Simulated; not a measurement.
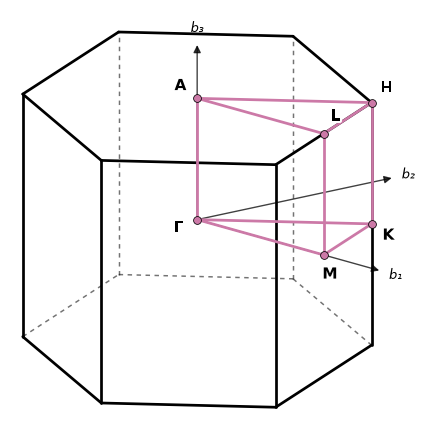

The figure shows the first Brillouin zone with its special points and a band path. Crystal: P, the end point of a relaxation with the program, DFT, r2SCAN, plane waves (500 eV) with PAW, scalar-relativistic; the starting structure was generated, so it need not be a known form of this composition. Geometry calculated from the standardised cell; symmetry tolerance 0.002 Å.

Labels and path follow the convention of Hinuma et al. (2017), as computed by seekpath; the arrows show the directions of the reciprocal primitive vectors b₁, b₂, b₃.

**What lattice type do the shape and the labels point to?**

A primitive hexagonal lattice (hP; extended symbol hP2). The zone is a hexagonal prism in its combinatorial type: 8 faces (6 with 4 edges, 2 with 6 edges), 18 edges, 12 vertices.

**Write the standard path through the labelled points.**

Γ–M–K–Γ–A–L–H–A | L–M | H–K

Run time: the r2SCAN relaxation behind this (2 atoms in its input) took 64 s of wall time on one thread of Intel Xeon Platinum 8259CL (Skylake/Cascade Lake). The host was shared with other jobs. The program was a development build.
